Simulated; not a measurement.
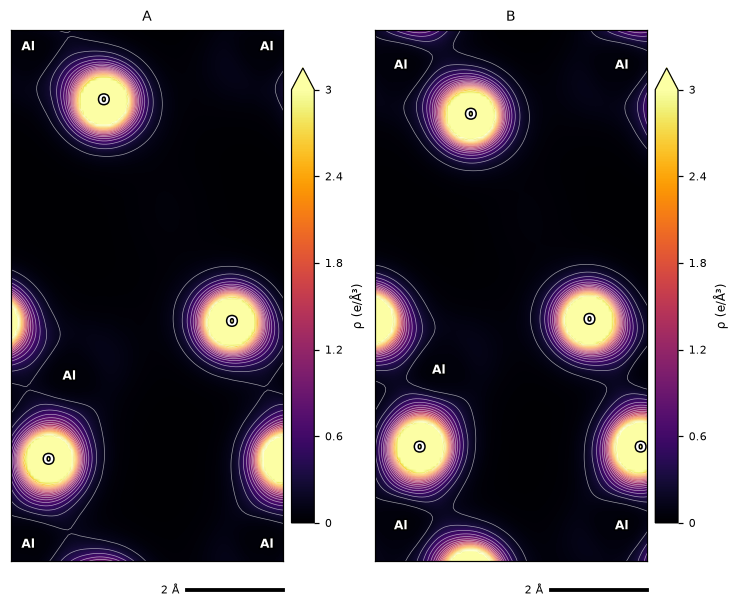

Al2O3. The valence pseudo-density of two cells that differ in size and shape, on the (001) plane of each (indices in the axes of the calculation cell), at one length scale and on one colour scale: A has 16.5 Å³ an atom and B 14.1.

Space group Pnnm; a cell that goes back to a database of computed crystals (as listed there, or changed since), not necessarily the ambient phase.

Computed with DFT LDA, scalar-relativistic, plane waves, PAW.

Core electrons are frozen (PAW), and the valence fields are smoothed inside the atomic spheres.

The larger cell:

```
Al O
1.0
     4.95999    0.00000    0.00000
     0.00000   10.33897    0.00000
     0.00000    0.00000    3.21255
Al O
4 6
Direct
  0.41388 0.33100 0.50000
  0.58612 0.66900 0.50000
  0.91388 0.16900 0.00000
  0.08612 0.83100 0.00000
  0.73156 0.22269 0.50000
  0.00000 0.00000 0.00000
  0.76844 0.72269 0.00000
  0.23156 0.27731 0.00000
  0.26844 0.77731 0.50000
  0.50000 0.50000 0.50000
```

The smaller cell: a = 4.593 Å, b = 9.573 Å, c = 3.213 Å, α = 90.00°, β = 90.00°, γ = 90.00°.

**What changes from the larger cell to the smaller?**

From the larger cell to the smaller, the shortest Al–O contact goes from 1.80 to 1.67 Å, and the density at its midpoint from 0.72 to 0.93 e/Å³; the pressure goes from −23 to −9 GPa; the Kohn–Sham gap goes from 2.1 eV to 3.4 eV.

Of two timed runs behind this (LDA single point; inputs of 10 atoms), the shorter needed 2.7 s of wall time and the longer 3.2 s, on 2 threads of AMD EPYC 9R45 (Zen 5). Launch command: `dft run input.yaml --threads 2 --pin off --max-ram 5120MiB --backend cpu --events-out ev --progress --plain --runs-dir out`. The hosts were shared, and the program was a development build.
